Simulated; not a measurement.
System: Ti₃Si.

Input

```
crystal:
  lattice:
    - [0.0, 3.144356, 3.144356]
    - [3.144356, 0.0, 3.144356]
    - [3.144356, 3.144356, 0.0]
  atoms:
    - { symbol: Ti, position: [0.75, 0.75, 0.75], spin: 0.19 }
    - { symbol: Ti, position: [0.25, 0.25, 0.25], spin: 0.19 }
    - { symbol: Ti, position: [0.0, 0.0, 0.0], spin: 0.88 }
    - { symbol: Si, position: [0.5, 0.5, 0.5] }
basis:
  ecutwfc: 520.0
kpoints:
  mp_grid: { grid: [12, 12, 12] }
hamiltonian:
  xc: pbesol
  pseudopotentials: { kind: paw, paw: { folder: soft_1 } }
scf:
  occupations: { method: gaussian, width: 0.1 }
output:
  forces: true
  stress: true
  eigenvalues: true
  populations: true
  write_density: true
  write_potential: true
  elf: true
  volumetric_format: npy
magnetization:
  spin_polarized: true
relax:
  adjacent_minimum: "off"
  f_tol: 0.005
  max_steps: 80
  cell: { stress_tol: 0.05 }
```

Launched as:

```sh
dft run input.yaml --threads 4 --pin off --max-ram 8192MiB --backend cpu --events-out ev --progress --plain --runs-dir out
```

Below, planes, directions and counts refer to the conventional cell (a = 6.22 Å, b = 6.22 Å, c = 6.22 Å, α = 90.00°, β = 90.00°, γ = 90.00°).

The fields are those of the relaxed geometry.

Space group Fm-3m; a cell that goes back to a database of computed crystals (as listed there, or changed since), not necessarily the ambient phase; the SCF solution may not be the lowest one; PAW files of the earlier set (soft_1); spin-polarised.

Theory: DFT PBEsol, scalar-relativistic, plane waves, PAW.

What can the converged valence pseudo-density, electron localisation function and spin density tell about the bonding?

Ti–Ti (2.69 Å): ρ at the midpoint is about 0.24 e/Å³; the ELF is about 0.20 at the midpoint; no localised pair shows between them.
Ti–Si (2.69 Å): the density is about 0.26 e/Å³ at the midpoint; the ELF peaks at about 0.65 in the valence shell of Si, 0.9 Å from its nucleus, and is about 0.30 at the midpoint.
Ti–Si (3.11 Å): ρ is about 0.21 e/Å³ halfway; the ELF peaks at about 0.75 in the valence shell of Si, 1.0 Å from its nucleus, and is about 0.50 at the midpoint.
The largest spin moments sit on Ti: +0.7 μB (×4) in one cell of 16 atoms: parallel main moments, as they must be, since the calculation's own cell holds one magnetic site. The cell of the calculation (4 atoms) carries 1.4 μB of net spin moment.

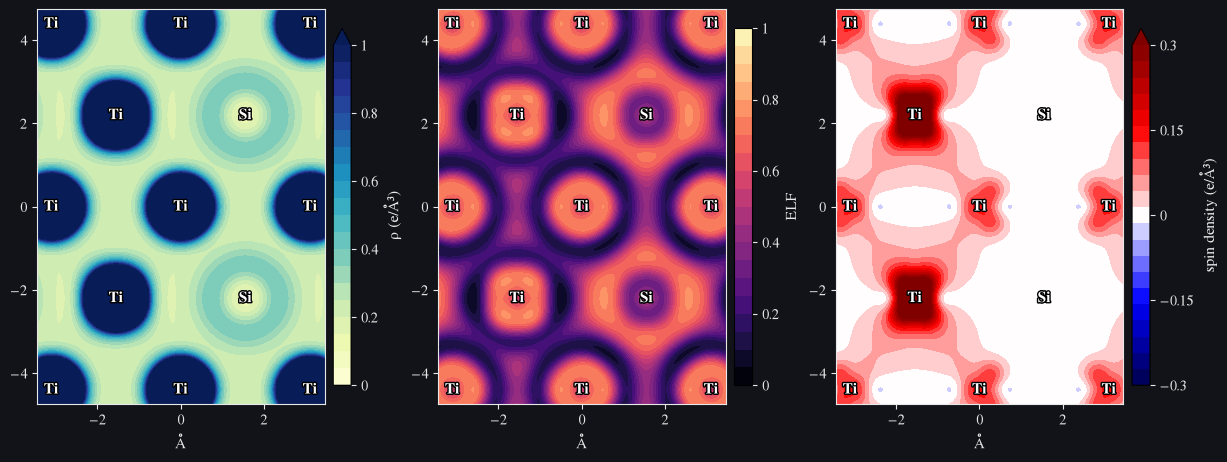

Computed valence pseudo-density, electron localisation function and spin density on the (101) plane of the conventional cell, in this order. 

Cost: a run of the PBEsol cell relaxation behind this (4 atoms in its input) took 63 s on 4 threads of Arm Neoverse N1, with a peak memory of 0.59 GiB. The host was shared, so the time is rough. The program was a development build.
